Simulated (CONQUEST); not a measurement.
**HgS: 7 runs along one coordinate**

System: HgS (Fm-3m, 4 atoms in the cell).
Method: Kohn-Sham DFT of a periodic cell, PBEsol, PseudoDojo NC PBEsol, no spin polarisation (CONQUEST 1.3).

The 7 runs differ only in the geometry, by an even scaling of the cell at fixed fractional positions. The structure derives from a Materials Project entry.

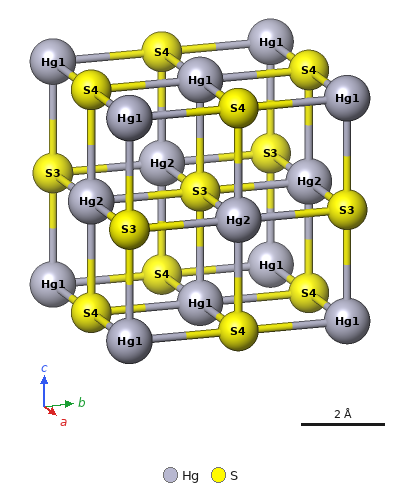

Figure 1. The structure of run 4 (ball-and-stick view of the cell 2 times as large as that of the calculation, set on its symmetry axes, seen slightly off an axis; atoms are numbered from 1 in the order of the input). An atom can appear more than once, as a periodic image.

### Input of run 4
```
IO.Title HgS
IO.Coordinates coords.dat
IO.FractionalAtomicCoords T
IO.Iprint 2
IO.Iprint_init 1
General.NumberOfSpecies 2
General.PseudopotentialType hamann
AtomMove.TypeOfRun static
AtomMove.FullStress T
Grid.PointsAlongX 40
Grid.PointsAlongY 40
Grid.PointsAlongZ 60
DM.SolutionMethod diagon
Diag.MPMesh T
Diag.GammaCentred T
Diag.MPMeshX 7
Diag.MPMeshY 7
Diag.MPMeshZ 5
Diag.kT 0.00183747
minE.SCTolerance 1e-6
SC.MaxIters 100
IO.AtomChargeOutput T
%block ChemicalSpeciesLabel
1 200.590 Hg
2 32.070 S
%endblock
```

Command:
```bash
OMP_NUM_THREADS=1 Conquest
```

Lattice vectors (Å) and fractional positions of run 4:
```
   3.946738    0.000000    0.000000
   0.000000    3.946738    0.000000
   0.000000    0.000000    5.581530
Hg  0.000000  0.000000  0.000000
Hg  0.500000  0.500000  0.500000
S   0.000000  0.000000  0.500000
S   0.500000  0.500000  0.000000
```

Run 6 has the same physical settings and fractional positions; its lattice vectors (Å) are:
```
   3.998674    0.000000    0.000000
   0.000000    3.998674    0.000000
   0.000000    0.000000    5.654980
```

### Results, with one run withheld

| run | volume per atom (Å³) | free energy per atom, from the lowest run given (meV) | pressure (GPa) |
| --- | --- | --- | --- |
| 1 | 20.431 | 0.00 | 0.19 |
| 2 | 20.866 | 1.45 | −1.29 |
| 3 | 21.301 | 6.77 | −2.59 |
| 4 | 21.736 | 15.26 | −3.74 |
| 5 | 22.170 | 27.39 | −4.95 |
| 6 | 22.605 | ? | ? |
| 7 | 23.040 | 58.91 | −6.58 |

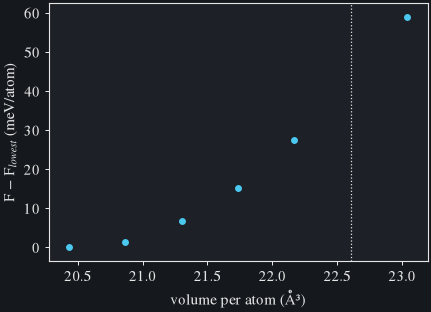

Figure 2. Free energy per atom of the runs given; the dotted line marks run 6.

Fit the runs given and predict run 6.

A cubic polynomial in V^(−2/3) (the Birch–Murnaghan form), fitted to the 6 runs given, misses them by at most 0.19 meV per atom. With x = V^(−2/3) − 0.12908 Å⁻², it reads F = 11.583 − 5241.8 x + 5.8727e+05 x² + 8.8451e+05 x³ (meV per atom). At run 6 it gives 41.86 meV per atom, and the run itself gives 42.11. The slope of the fit gives a pressure −dF/dV of −5.85 GPa there, and the run prints −5.85 GPa. The fit has its minimum at 20.501 Å³ per atom, where V d²F/dV² gives 74.2 GPa: the bulk modulus at this level, since symmetry fixes the shape and the positions.

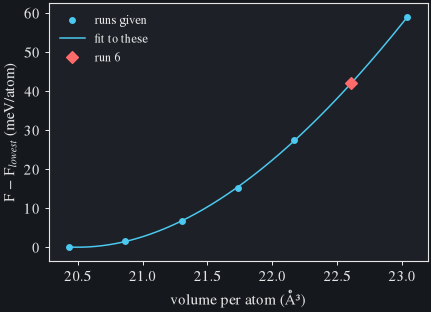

Figure 3. The fit and the withheld run.

### Some lines of the output (run 6)
```
[...]
          DFT Total Energy                 :      -355.046923357230526 Ha
          Free Energy (E-TS)               :      -355.109019965653204 Ha
          DFT Total Energy                 :      -355.093612523139882 Ha
          Free Energy (E-TS)               :      -355.103706654986297 Ha
          DFT Total Energy                 :      -355.102696978703420 Ha
          Free Energy (E-TS)               :      -355.103499993241996 Ha
          DFT Total Energy                 :      -355.102710818938931 Ha
          Free Energy (E-TS)               :      -355.103497986657089 Ha
          DFT Total Energy                 :      -355.102713434423436 Ha
          Free Energy (E-TS)               :      -355.103498205441952 Ha
          DFT Total Energy                 :      -355.102713938910483 Ha
      | Free Energy as E-TS      =      -355.103498205441952 Ha
      |* DFT total energy        =      -355.102713938910483 Ha
    force: Average pressure:     -5.84588719 GPa
```

Notes: Spin–orbit coupling is left out, which matters for Hg. With a small basis of atomic orbitals these values can differ much from converged plane-wave results.

Run times: 7 timed runs behind this (PBEsol equation of state) needed 56 to 69 s of wall time each (median 59 s), on one thread of Intel Xeon Platinum 8259CL (Skylake/Cascade Lake). The hosts were shared, so the times are rough.
